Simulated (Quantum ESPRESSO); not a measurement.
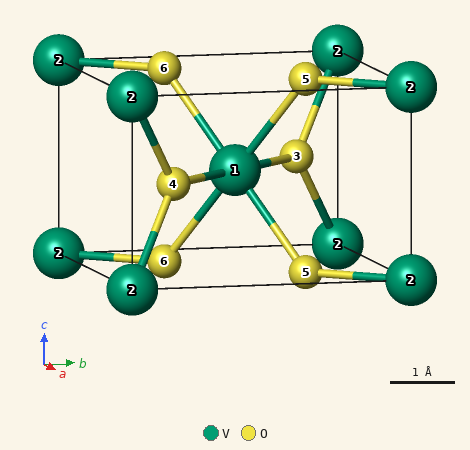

*The structure as given in the input (ball-and-stick view of the cell of the calculation, seen slightly off an axis; atoms are numbered from 1 in the order of the input). An atom can appear more than once, as a periodic image.*

Near neighbours in the periodic cell (some may lie outside the picture): V has 6 O at 1.91 to 1.99 Å; O has 3 V at 1.91 to 1.99 Å.

Run report: VO2, band-structure run (part 1 of 2)

System: VO2 (P4₂/mnm, 6 atoms in the cell).
Method: Kohn-Sham DFT of a periodic cell, vdW-DF-cx, PseudoDojo 0.4.1 SR PBE standard, spin-polarised (Quantum ESPRESSO 7.5).

The structure derives from a Materials Project entry.

Input file
```
&CONTROL
  calculation = 'scf'
  prefix = 'pwscf'
  outdir = './tmp'
  pseudo_dir = './pseudo'
  tprnfor = .true.
  tstress = .true.
  disk_io = 'low'
/
&SYSTEM
  ibrav = 0
  A = 4.50720205
  nat = 6
  ntyp = 2
  ecutwfc = 84
  nbnd = 37
  input_dft = 'vdw-df-cx'
  occupations = 'smearing'
  smearing = 'fd'
  degauss = 0.00367493
  nspin = 2
  starting_magnetization(1) = 0.1538
  starting_magnetization(2) = 0
/
&ELECTRONS
  conv_thr = 1.2d-09
  electron_maxstep = 120
  mixing_beta = 0.3
/
ATOMIC_SPECIES
V     50.9415 V.upf
O     15.9990 O.upf
CELL_PARAMETERS alat
   0.9999999990    0.0000000000    0.0000000000
   0.0000000000    0.9999999990    0.0000000000
   0.0000000000    0.0000000000    0.6754633953
ATOMIC_POSITIONS alat
V      0.4999999995    0.4999999995    0.3377316977
V      0.0000000000    0.0000000000    0.0000000000
O      0.2003579998    0.7996419992    0.3377316977
O      0.7996419992    0.2003579998    0.3377316977
O      0.7003579993    0.7003579993    0.0000000000
O      0.2996419997    0.2996419997    0.0000000000
K_POINTS automatic
6 6 9 0 0 0
```

File pp_density.in
```
&INPUTPP
  prefix = 'pwscf'
  outdir = './tmp'
  filplot = 'density.dat'
  plot_num = 0
/
&PLOT
  nfile = 1
  filepp(1) = 'density.dat'
  iflag = 3
  output_format = 6
  fileout = 'density.cube'
/
```

File pp_potential.in
```
&INPUTPP
  prefix = 'pwscf'
  outdir = './tmp'
  filplot = 'potential.dat'
  plot_num = 11
/
&PLOT
  nfile = 1
  filepp(1) = 'potential.dat'
  iflag = 3
  output_format = 6
  fileout = 'potential.cube'
/
```

File pp_spin.in
```
&INPUTPP
  prefix = 'pwscf'
  outdir = './tmp'
  filplot = 'spin.dat'
  plot_num = 6
/
&PLOT
  nfile = 1
  filepp(1) = 'spin.dat'
  iflag = 3
  output_format = 6
  fileout = 'spin.cube'
/
```

File pp_elf.in
```
&INPUTPP
  prefix = 'pwscf'
  outdir = './tmp'
  filplot = 'elf.dat'
  plot_num = 8
/
&PLOT
  nfile = 1
  filepp(1) = 'elf.dat'
  iflag = 3
  output_format = 6
  fileout = 'elf.cube'
/
```

File bands.in
```
&CONTROL
  calculation = 'bands'
  prefix = 'pwscf'
  outdir = './tmp'
  pseudo_dir = './pseudo'
  disk_io = 'low'
  verbosity = 'high'
/
&SYSTEM
  ibrav = 0
  A = 4.50720205
  nat = 6
  ntyp = 2
  ecutwfc = 84
  nbnd = 37
  input_dft = 'vdw-df-cx'
  occupations = 'smearing'
  smearing = 'fd'
  degauss = 0.00367493
  nspin = 2
  starting_magnetization(1) = 0.1538
  starting_magnetization(2) = 0
/
&ELECTRONS
  conv_thr = 1d-08
  electron_maxstep = 120
  mixing_beta = 0.3
  diago_full_acc = .true.
/
ATOMIC_SPECIES
V     50.9415 V.upf
O     15.9990 O.upf
CELL_PARAMETERS alat
   0.9999999990    0.0000000000    0.0000000000
   0.0000000000    0.9999999990    0.0000000000
   0.0000000000    0.0000000000    0.6754633953
ATOMIC_POSITIONS alat
V      0.4999999995    0.4999999995    0.3377316977
V      0.0000000000    0.0000000000    0.0000000000
O      0.2003579998    0.7996419992    0.3377316977
O      0.7996419992    0.2003579998    0.3377316977
O      0.7003579993    0.7003579993    0.0000000000
O      0.2996419997    0.2996419997    0.0000000000
K_POINTS crystal
60
 0.0000000000  0.0000000000  0.0000000000 1
 0.0000000000  0.1250000000  0.0000000000 1
 0.0000000000  0.2500000000  0.0000000000 1
 0.0000000000  0.3750000000  0.0000000000 1
 0.0000000000  0.5000000000  0.0000000000 1
 0.1250000000  0.5000000000  0.0000000000 1
 0.2500000000  0.5000000000  0.0000000000 1
 0.3750000000  0.5000000000  0.0000000000 1
 0.5000000000  0.5000000000  0.0000000000 1
 0.4285714286  0.4285714286  0.0000000000 1
 0.3571428571  0.3571428571  0.0000000000 1
 0.2857142857  0.2857142857  0.0000000000 1
 0.2142857143  0.2142857143  0.0000000000 1
 0.1428571429  0.1428571429  0.0000000000 1
 0.0714285714  0.0714285714  0.0000000000 1
 0.0000000000  0.0000000000  0.0000000000 1
 0.0000000000  0.0000000000  0.0714285714 1
 0.0000000000  0.0000000000  0.1428571429 1
 0.0000000000  0.0000000000  0.2142857143 1
 0.0000000000  0.0000000000  0.2857142857 1
 0.0000000000  0.0000000000  0.3571428571 1
 0.0000000000  0.0000000000  0.4285714286 1
 0.0000000000  0.0000000000  0.5000000000 1
 0.0000000000  0.1000000000  0.5000000000 1
 0.0000000000  0.2000000000  0.5000000000 1
 0.0000000000  0.3000000000  0.5000000000 1
 0.0000000000  0.4000000000  0.5000000000 1
 0.0000000000  0.5000000000  0.5000000000 1
 0.1000000000  0.5000000000  0.5000000000 1
 0.2000000000  0.5000000000  0.5000000000 1
 0.3000000000  0.5000000000  0.5000000000 1
 0.4000000000  0.5000000000  0.5000000000 1
 0.5000000000  0.5000000000  0.5000000000 1
 0.4375000000  0.4375000000  0.5000000000 1
 0.3750000000  0.3750000000  0.5000000000 1
 0.3125000000  0.3125000000  0.5000000000 1
 0.2500000000  0.2500000000  0.5000000000 1
 0.1875000000  0.1875000000  0.5000000000 1
 0.1250000000  0.1250000000  0.5000000000 1
 0.0625000000  0.0625000000  0.5000000000 1
 0.0000000000  0.0000000000  0.5000000000 1
 0.0000000000  0.5000000000  0.0000000000 1
 0.0000000000  0.5000000000  0.0555555556 1
 0.0000000000  0.5000000000  0.1111111111 1
 0.0000000000  0.5000000000  0.1666666667 1
 0.0000000000  0.5000000000  0.2222222222 1
 0.0000000000  0.5000000000  0.2777777778 1
 0.0000000000  0.5000000000  0.3333333333 1
 0.0000000000  0.5000000000  0.3888888889 1
 0.0000000000  0.5000000000  0.4444444444 1
 0.0000000000  0.5000000000  0.5000000000 1
 0.5000000000  0.5000000000  0.0000000000 1
 0.5000000000  0.5000000000  0.0625000000 1
 0.5000000000  0.5000000000  0.1250000000 1
 0.5000000000  0.5000000000  0.1875000000 1
 0.5000000000  0.5000000000  0.2500000000 1
 0.5000000000  0.5000000000  0.3125000000 1
 0.5000000000  0.5000000000  0.3750000000 1
 0.5000000000  0.5000000000  0.4375000000 1
 0.5000000000  0.5000000000  0.5000000000 1
```

Launch command:
```bash
OMP_NUM_THREADS=1 pw.x -in pw.in > pw.out
OMP_NUM_THREADS=1 pp.x -in pp_density.in > pp_density.out
OMP_NUM_THREADS=1 pp.x -in pp_potential.in > pp_potential.out
OMP_NUM_THREADS=1 pp.x -in pp_spin.in > pp_spin.out
OMP_NUM_THREADS=1 pp.x -in pp_elf.in > pp_elf.out
OMP_NUM_THREADS=1 pw.x -in bands.in > bands.out
```

Output
```
This program is part of the open-source Quantum ESPRESSO suite
     for quantum simulation of materials; please cite
         "P. Giannozzi et al., J. Phys.:Condens. Matter 21 395502 (2009);
         "P. Giannozzi et al., J. Phys.:Condens. Matter 29 465901 (2017);
         "P. Giannozzi et al., J. Chem. Phys. 152 154105 (2020);
          URL
     in publications or presentations arising from this work. More details at

     IMPORTANT: XC functional enforced from input :
     Exchange-correlation= VDW-DF-CX
                           (   1   4  27   0   1   0   0)
     Any further DFT definition will be discarded
     Please, verify this is what you really want

     Message from routine setup:
     using ibrav=0 with symmetry is DISCOURAGED, use correct ibrav instead

     G-vector sticks info
     --------------------
     sticks:   dense  smooth     PW     G-vecs:    dense   smooth      PW
     Sum        1941    1941    561                43333    43333    6731

     Using Slab Decomposition

     bravais-lattice index     =            0
     lattice parameter (alat)  =       8.5174  a.u.
     unit-cell volume          =     417.3683 (a.u.)^3
     number of atoms/cell      =            6
     number of atomic types    =            2
     number of electrons       =        50.00
     number of Kohn-Sham states=           37
     kinetic-energy cutoff     =      84.0000  Ry
     charge density cutoff     =     336.0000  Ry
     scf convergence threshold =      1.2E-09
     mixing beta               =       0.3000
     number of iterations used =            8  plain     mixing
     Exchange-correlation= VDW-DF-CX
                           (   1   4  27   0   1   0   0)

     celldm(1)=   8.517377  celldm(2)=   0.000000  celldm(3)=   0.000000
     celldm(4)=   0.000000  celldm(5)=   0.000000  celldm(6)=   0.000000

     crystal axes: (cart. coord. in units of alat)
               a(1) = (   1.000000   0.000000   0.000000 )
               a(2) = (   0.000000   1.000000   0.000000 )
               a(3) = (   0.000000   0.000000   0.675463 )

     reciprocal axes: (cart. coord. in units 2 pi/alat)
               b(1) = (  1.000000  0.000000  0.000000 )
               b(2) = (  0.000000  1.000000  0.000000 )
               b(3) = (  0.000000  0.000000  1.480465 )

     PseudoPot. # 1 for V  read from file:
     V.upf
     Pseudo is Norm-conserving + core correction, Zval = 13.0
     Generated using ONCVPSP code by D. R. Hamann
     Using radial grid of 1536 points,  6 beta functions with:
                l(1) =   0
                l(2) =   0
                l(3) =   1
                l(4) =   1
                l(5) =   2
                l(6) =   2

     PseudoPot. # 2 for O  read from file:
     O.upf
     Pseudo is Norm-conserving + core correction, Zval =  6.0
     Generated using ONCVPSP code by D. R. Hamann
     Using radial grid of  936 points,  5 beta functions with:
                l(1) =   0
                l(2) =   0
                l(3) =   1
                l(4) =   1
                l(5) =   2

     atomic species   valence    mass     pseudopotential
     V                13.00    50.94150     V ( 1.00)
     O                 6.00    15.99900     O ( 1.00)

     Starting magnetic structure
     atomic species   magnetization
     V               0.154
     O               0.000

     16 Sym. Ops., with inversion, found ( 8 have fractional translation)

   Cartesian axes

     site n.     atom                  positions (alat units)
         1        V      tau(   1) = (   0.5000000   0.5000000   0.3377317  )
         2        V      tau(   2) = (   0.0000000   0.0000000   0.0000000  )
         3        O      tau(   3) = (   0.2003580   0.7996420   0.3377317  )
         4        O      tau(   4) = (   0.7996420   0.2003580   0.3377317  )
         5        O      tau(   5) = (   0.7003580   0.7003580   0.0000000  )
         6        O      tau(   6) = (   0.2996420   0.2996420   0.0000000  )

     number of k points=    50  Fermi-Dirac smearing, width (Ry)=  0.0037
                       cart. coord. in units 2pi/alat
        k(    1) = (   0.0000000   0.0000000   0.0000000), wk =   0.0030864
        k(    2) = (   0.0000000   0.0000000   0.1644961), wk =   0.0061728
        k(    3) = (   0.0000000   0.0000000   0.3289923), wk =   0.0061728
        k(    4) = (   0.0000000   0.0000000   0.4934884), wk =   0.0061728
        k(    5) = (   0.0000000   0.0000000   0.6579845), wk =   0.0061728
        k(    6) = (   0.0000000   0.1666667   0.0000000), wk =   0.0123457
        k(    7) = (   0.0000000   0.1666667   0.1644961), wk =   0.0246914
        k(    8) = (   0.0000000   0.1666667   0.3289923), wk =   0.0246914
        k(    9) = (   0.0000000   0.1666667   0.4934884), wk =   0.0246914
        k(   10) = (   0.0000000   0.1666667   0.6579845), wk =   0.0246914
        k(   11) = (   0.0000000   0.3333333   0.0000000), wk =   0.0123457
        k(   12) = (   0.0000000   0.3333333   0.1644961), wk =   0.0246914
        k(   13) = (   0.0000000   0.3333333   0.3289923), wk =   0.0246914
        k(   14) = (   0.0000000   0.3333333   0.4934884), wk =   0.0246914
        k(   15) = (   0.0000000   0.3333333   0.6579845), wk =   0.0246914
        k(   16) = (   0.0000000  -0.5000000   0.0000000), wk =   0.0061728
        k(   17) = (   0.0000000  -0.5000000   0.1644961), wk =   0.0123457
        k(   18) = (   0.0000000  -0.5000000   0.3289923), wk =   0.0123457
        k(   19) = (   0.0000000  -0.5000000   0.4934884), wk =   0.0123457
        k(   20) = (   0.0000000  -0.5000000   0.6579845), wk =   0.0123457
        k(   21) = (   0.1666667   0.1666667   0.0000000), wk =   0.0123457
        k(   22) = (   0.1666667   0.1666667   0.1644961), wk =   0.0246914
        k(   23) = (   0.1666667   0.1666667   0.3289923), wk =   0.0246914
        k(   24) = (   0.1666667   0.1666667   0.4934884), wk =   0.0246914
        k(   25) = (   0.1666667   0.1666667   0.6579845), wk =   0.0246914
        k(   26) = (   0.1666667   0.3333333   0.0000000), wk =   0.0246914
        k(   27) = (   0.1666667   0.3333333   0.1644961), wk =   0.0493827
        k(   28) = (   0.1666667   0.3333333   0.3289923), wk =   0.0493827
        k(   29) = (   0.1666667   0.3333333   0.4934884), wk =   0.0493827
        k(   30) = (   0.1666667   0.3333333   0.6579845), wk =   0.0493827
        k(   31) = (   0.1666667  -0.5000000   0.0000000), wk =   0.0123457
        k(   32) = (   0.1666667  -0.5000000   0.1644961), wk =   0.0246914
        k(   33) = (   0.1666667  -0.5000000   0.3289923), wk =   0.0246914
        k(   34) = (   0.1666667  -0.5000000   0.4934884), wk =   0.0246914
        k(   35) = (   0.1666667  -0.5000000   0.6579845), wk =   0.0246914
        k(   36) = (   0.3333333   0.3333333   0.0000000), wk =   0.0123457
        k(   37) = (   0.3333333   0.3333333   0.1644961), wk =   0.0246914
        k(   38) = (   0.3333333   0.3333333   0.3289923), wk =   0.0246914
        k(   39) = (   0.3333333   0.3333333   0.4934884), wk =   0.0246914
        k(   40) = (   0.3333333   0.3333333   0.6579845), wk =   0.0246914
        k(   41) = (   0.3333333  -0.5000000   0.0000000), wk =   0.0123457
        k(   42) = (   0.3333333  -0.5000000   0.1644961), wk =   0.0246914
        k(   43) = (   0.3333333  -0.5000000   0.3289923), wk =   0.0246914
        k(   44) = (   0.3333333  -0.5000000   0.4934884), wk =   0.0246914
        k(   45) = (   0.3333333  -0.5000000   0.6579845), wk =   0.0246914
        k(   46) = (  -0.5000000  -0.5000000   0.0000000), wk =   0.0030864
        k(   47) = (  -0.5000000  -0.5000000   0.1644961), wk =   0.0061728
        k(   48) = (  -0.5000000  -0.5000000   0.3289923), wk =   0.0061728
        k(   49) = (  -0.5000000  -0.5000000   0.4934884), wk =   0.0061728
        k(   50) = (  -0.5000000  -0.5000000   0.6579845), wk =   0.0061728

     Dense  grid:    43333 G-vectors     FFT dimensions: (  50,  50,  36)

     Generating pointlists ...
     new r_m :   0.1748 (alat units)  1.4888 (a.u.) for type    1
     new r_m :   0.1748 (alat units)  1.4888 (a.u.) for type    2

     Initial potential from superposition of free atoms

     starting charge      49.9979, renormalised to      50.0000

     %%%%%%%%%%%%%%%%%%%%%%%%%%%%%%%%%%%%%%%%%%%%%%%%%%%%%%%%%%%%%%%%%%%%%%%%
     %                                                                      %
     % You are using vdW-DF, which was implemented by the Thonhauser group. %
     % Please cite the following two papers that made this development      %
     % possible and the two reviews that describe the various versions:     %
     %                                                                      %
     %   T. Thonhauser et al., PRL 115, 136402 (2015).                      %
     %   T. Thonhauser et al., PRB 76, 125112 (2007).                       %
     %   K. Berland et al., Rep. Prog. Phys. 78, 066501 (2015).             %
     %   D.C. Langreth et al., J. Phys.: Condens. Matter 21, 084203 (2009). %
     %                                                                      %
     % If you are calculating stress with vdW-DF, please also cite:         %
     %                                                                      %
     %   R. Sabatini et al., J. Phys.: Condens. Matter 24, 424209 (2012).   %
     %   C.M. Frostenson et al., Electr. Struct. 4, 014001 (2022).          %
     %                                                                      %
     %%%%%%%%%%%%%%%%%%%%%%%%%%%%%%%%%%%%%%%%%%%%%%%%%%%%%%%%%%%%%%%%%%%%%%%%

     %%%%%%%%%%%%%%%%%%%%%%%%%%%%%%%%%%%%%%%%%%%%%%%%%%%%%%%%%%%%%%%%%%%%%%%%
     %                                                                      %
     %  vdW-DF NEWS:                                                        %
     %                                                                      %
     %  * vdW-DF3 is now available. DOI: 10.1021/acs.jctc.0c00471           %
     %    use with input_dft = 'vdW-DF3-opt1' or 'vdW-DF3-opt2'             %
     %                                                                      %
     %  * Unscreened and range-separated hybrid vdW-DF-cx functionals       %
     %    DOI: 10.1063/1.4986522 and 10.1088/1361-648X/ac2ad2               %
     %    use with input_dft = 'vdW-DF-cx0'    and 'vdW-DF-ahcx'            %
     %  * Unscreened and range-separated hybrid vdW-DF2-b86r functionals    %
     %    DOI: 10.1063/1.4986522 and DOI: 10.1103/PhysRevX.12.041003        %
     %    use with input_dft = 'vdW-DF2-br0' and 'vdW-DF2-ahbr'             %
     %                                                                      %
     %%%%%%%%%%%%%%%%%%%%%%%%%%%%%%%%%%%%%%%%%%%%%%%%%%%%%%%%%%%%%%%%%%%%%%%%

     Starting wfcs are   36 randomized atomic wfcs +    1 random wfcs

     Self-consistent Calculation

     iteration #  1     ecut=    84.00 Ry     beta= 0.30
     Davidson diagonalization with overlap
     ethr =  1.00E-02,  avg # of iterations =  5.5

     total energy              =    -427.07853161 Ry
     estimated scf accuracy    <       2.63554587 Ry

     total magnetization       =     2.00 Bohr mag/cell
     absolute magnetization    =     2.26 Bohr mag/cell

     iteration #  2     ecut=    84.00 Ry     beta= 0.30
     Davidson diagonalization with overlap
     ethr =  5.27E-03,  avg # of iterations =  2.0

     total energy              =    -427.51201826 Ry
     estimated scf accuracy    <       0.83711999 Ry

     total magnetization       =     2.09 Bohr mag/cell
     absolute magnetization    =     3.34 Bohr mag/cell

     iteration #  3     ecut=    84.00 Ry     beta= 0.30
     Davidson diagonalization with overlap
     ethr =  1.67E-03,  avg # of iterations =  1.1

     total energy              =    -427.67322115 Ry
     estimated scf accuracy    <       0.13871580 Ry

     total magnetization       =     2.00 Bohr mag/cell
     absolute magnetization    =     2.61 Bohr mag/cell

     iteration #  4     ecut=    84.00 Ry     beta= 0.30
     Davidson diagonalization with overlap
     ethr =  2.77E-04,  avg # of iterations =  1.6

     total energy              =    -427.69604942 Ry
     estimated scf accuracy    <       0.01384374 Ry

     total magnetization       =     2.00 Bohr mag/cell
     absolute magnetization    =     2.75 Bohr mag/cell

     iteration #  5     ecut=    84.00 Ry     beta= 0.30
     Davidson diagonalization with overlap
     ethr =  2.77E-05,  avg # of iterations =  1.8

     total energy              =    -427.69558005 Ry
     estimated scf accuracy    <       0.00481709 Ry

     total magnetization       =     2.00 Bohr mag/cell
     absolute magnetization    =     2.71 Bohr mag/cell

     iteration #  6     ecut=    84.00 Ry     beta= 0.30
     Davidson diagonalization with overlap
     ethr =  9.63E-06,  avg # of iterations =  2.4

     total energy              =    -427.69638490 Ry
     estimated scf accuracy    <       0.00021276 Ry

     total magnetization       =     2.00 Bohr mag/cell
     absolute magnetization    =     2.66 Bohr mag/cell

     iteration #  7     ecut=    84.00 Ry     beta= 0.30
     Davidson diagonalization with overlap
     ethr =  4.26E-07,  avg # of iterations =  2.2

     total energy              =    -427.69641574 Ry
     estimated scf accuracy    <       0.00003003 Ry

     total magnetization       =     2.00 Bohr mag/cell
     absolute magnetization    =     2.65 Bohr mag/cell

     iteration #  8     ecut=    84.00 Ry     beta= 0.30
     Davidson diagonalization with overlap
     ethr =  6.01E-08,  avg # of iterations =  1.2

     total energy              =    -427.69640699 Ry
     estimated scf accuracy    <       0.00003252 Ry

     total magnetization       =     2.00 Bohr mag/cell
     absolute magnetization    =     2.65 Bohr mag/cell

     iteration #  9     ecut=    84.00 Ry     beta= 0.30
     Davidson diagonalization with overlap
     ethr =  6.01E-08,  avg # of iterations =  2.1

     total energy              =    -427.69641516 Ry
     estimated scf accuracy    <       0.00000991 Ry

     total magnetization       =     2.00 Bohr mag/cell
     absolute magnetization    =     2.65 Bohr mag/cell

     iteration # 10     ecut=    84.00 Ry     beta= 0.30
     Davidson diagonalization with overlap
     ethr =  1.98E-08,  avg # of iterations =  1.0

     total energy              =    -427.69641618 Ry
     estimated scf accuracy    <       0.00000038 Ry
```

Run time: the vdW-DF-cx band structure behind this (6 atoms in its input) took 16 min (wall time) on one thread of AMD EPYC 7B13 (Zen 3). The host was shared with other jobs, which can slow a run.
